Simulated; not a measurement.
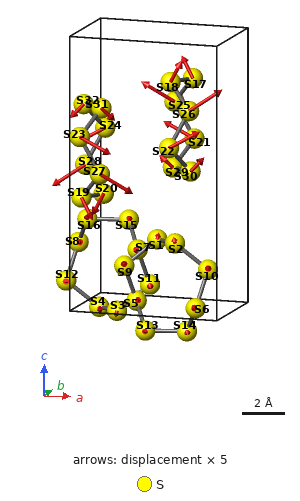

A relaxation of crystalline S (set up in P2/c). The starting structure is drawn; red arrows show the displacements (the part carried along by the change of the cell is left out), 5 times their true length.

Style: ball-and-stick. Shown: the reduced cell (origin shifted), slightly off an axis. Lengths and directions refer to the drawn axes.

Computed with an electronic-structure code, DFT PBEsol, scalar-relativistic, plane waves, PAW.

Input file:
```yaml
crystal:
  lattice:
    - [8.4292487807, 0.0, 0.0]
    - [0.0, 13.38060855, 0.0]
    - [-5.200864895, 0.0, 7.9724832052]
  atoms:
    - { symbol: S, position: [0.64558682, 0.64861809, 0.32038025] }
    - { symbol: S, position: [0.35441318, 0.64861809, 0.17961975] }
    - { symbol: S, position: [0.35441318, 0.35138191, 0.67961975] }
    - { symbol: S, position: [0.64558682, 0.35138191, 0.82038025] }
    - { symbol: S, position: [0.80586655, 0.41877986, 0.33682317] }
    - { symbol: S, position: [0.19413345, 0.41877986, 0.16317683] }
    - { symbol: S, position: [0.19413345, 0.58122014, 0.66317683] }
    - { symbol: S, position: [0.80586655, 0.58122014, 0.83682317] }
    - { symbol: S, position: [0.7403187, 0.55281535, 0.21366779] }
    - { symbol: S, position: [0.2596813, 0.55281535, 0.28633221] }
    - { symbol: S, position: [0.2596813, 0.44718465, 0.78633221] }
    - { symbol: S, position: [0.7403187, 0.44718465, 0.71366779] }
    - { symbol: S, position: [0.58268429, 0.32223966, 0.20184469] }
    - { symbol: S, position: [0.41731571, 0.32223966, 0.29815531] }
    - { symbol: S, position: [0.41731571, 0.67776034, 0.79815531] }
    - { symbol: S, position: [0.58268429, 0.67776034, 0.70184469] }
    - { symbol: S, position: [0.08007213, 0.20249713, 0.87861541] }
    - { symbol: S, position: [0.91992787, 0.20249713, 0.62138459] }
    - { symbol: S, position: [0.91992787, 0.79750287, 0.12138459] }
    - { symbol: S, position: [0.08007213, 0.79750287, 0.37861541] }
    - { symbol: S, position: [0.2407547, 0.97205249, 0.0195451] }
    - { symbol: S, position: [0.7592453, 0.97205249, 0.4804549] }
    - { symbol: S, position: [0.7592453, 0.02794751, 0.9804549] }
    - { symbol: S, position: [0.2407547, 0.02794751, 0.5195451] }
    - { symbol: S, position: [0.30426574, 0.10684649, 0.95993127] }
    - { symbol: S, position: [0.69573426, 0.10684649, 0.54006873] }
    - { symbol: S, position: [0.69573426, 0.89315351, 0.04006873] }
    - { symbol: S, position: [0.30426574, 0.89315351, 0.45993127] }
    - { symbol: S, position: [0.14542583, 0.87678974, 0.82036905] }
    - { symbol: S, position: [0.85457417, 0.87678974, 0.67963095] }
    - { symbol: S, position: [0.85457417, 0.12321026, 0.17963095] }
    - { symbol: S, position: [0.14542583, 0.12321026, 0.32036905] }
basis:
  ecutwfc: 420
kpoints:
  mp_grid: { grid: [4, 2, 4] }
hamiltonian:
  xc: pbesol
scf:
  occupations: { method: gaussian, width: 0.02 }
output:
  forces: true
  stress: true
  eigenvalues: true
relax:
  adjacent_minimum: "off"
  f_tol: 0.005
  max_steps: 80
  cell: { stress_tol: 0.05 }
```

Q: What did the optimiser do to the structure, and how much energy did it gain?

A: The largest moves relative to the cell, 0.39 Å, are those of S25, S26, S27 and S28. S28 goes along [−3 −2 −1]. Cell: a 8.429 → 8.322 Å (−1.3 %), b 8.601 → 8.631 Å (+0.3 %), c 13.381 → 13.178 Å (−1.5 %). Volume −2.5 %. Near-neighbour distances that change, for instance: S13–S14 2.044 → 2.057 Å, S17–S18 2.051 → 2.059 Å, S1–S2 2.056 → 2.060 Å. The space group stays P2/c (No. 13). Over 12 accepted moves (15 points after the start) the energy falls by 87.7 meV per cell of the calculation. Largest force component: 0.16 eV/Å at the start, 0.0033 eV/Å at the end. Pressure: 0.40 GPa at the start and 0.00 GPa at the end. The line search rejected the trial steps at points 6, 10 of the run, counted from 0. At 1 point the geometry stayed and the basis and grid were re-selected for the new cell (energy shift of 0.6 meV per cell of the calculation at most each time).

Cost: the PBEsol cell relaxation behind this (32 atoms in its input) needed 17 min of wall time on 2 threads (processor not recorded). The program was a development build.
